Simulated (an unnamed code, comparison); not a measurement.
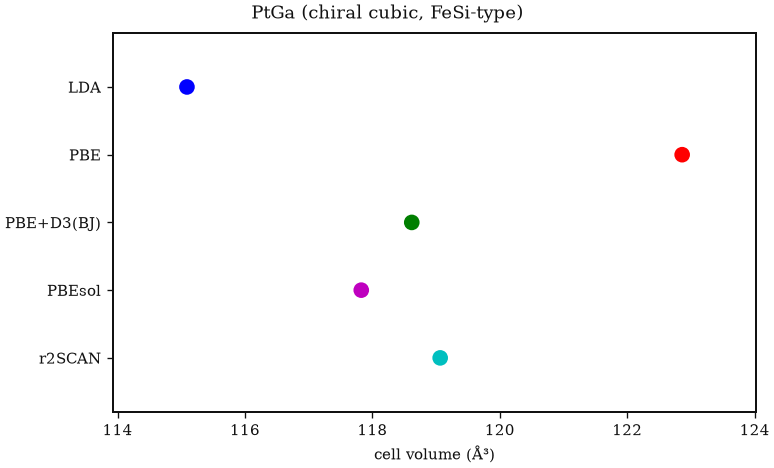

The plot gives the volume of the conventional cell of PtGa (chiral cubic, FeSi-type), space group P2_13 (No. 198) by several levels of theory; the measured value is left out.

Calculation (unnamed code): density functional and related methods for the ideal system with static nuclei, beside a published experiment.

measurement temperature 300 K.

The measurement: single-crystal X-ray diffraction; self-flux grown single crystal.

Settings: LDA: 420 eV, k mesh 8×8×8, own relaxed cell; PBE: 420 eV, k mesh 8×8×8, own relaxed cell; PBE+D3(BJ): 420 eV, k mesh 8×8×8, own relaxed cell; PBEsol: 420 eV, k mesh 8×8×8, own relaxed cell; r2SCAN: 500 eV, k mesh 8×8×8, own relaxed cell.

Q: What does the experiment give, and which level comes nearest?

A: The measured value is 118.47 ± 0.02 Å³. Nearest: PBE+D3(BJ). From nearest to farthest: PBE+D3(BJ) 118.6 (+0.1 %); r2SCAN 119.1 (+0.5 %); PBEsol 117.8 (−0.5 %); LDA 115.1 (−2.9 %); PBE 122.9 (+3.7 %) (values in Å³). The measurement lies within the span of the levels: LDA falls short and PBE overshoots, the usual pattern of over- and underbinding.

Keep in mind: about the measurement: room-temperature value, no zero-point or thermal correction; about the measurement and the calculation: same conventional cell with four formula units; measured at 300 K, computed with static nuclei; runs made as convergence tests (coarser mesh, lower cutoff, thinner slab) are left out here.

Notes kept with the whole set of runs made for this paper; some concern runs or levels that aren't shown here:
- The PBE, cutoff lowered to 240 eV run 'relax cell and atoms' ended as not converged.
- Cells, moduli and phonons were computed without spin-orbit coupling.
- The levels marked 'coarse k mesh' or 'cutoff lowered' are unconverged on purpose, to show what the saving costs.
- The levels differ in their occupations: smearing of 0.15 eV for PBE, coarse k mesh; smearing of 0.1 eV for LDA, PBE, PBE+D3(BJ), PBEsol, r2SCAN.

Wall-clock times with 8 atoms in the input, where recorded: PBE single point (2 runs), 3.5 to 3.9 s each on 1 to 2 threads; PBE cell relaxation (3 runs), 23 s to 2.6 min each on 1 to 2 threads; PBEsol cell relaxation, 2.1 min on 2 threads; PBE+D3(BJ) cell relaxation, 2.3 min on 2 threads; LDA cell relaxation, 2.4 min on 2 threads; r2SCAN cell relaxation, 4.8 min on 2 threads. They ran on Arm Neoverse V2 or Intel Xeon 6975P-C (Granite Rapids). This isn't a like-for-like benchmark. The hosts were shared with other jobs. The unnamed code was a development build.
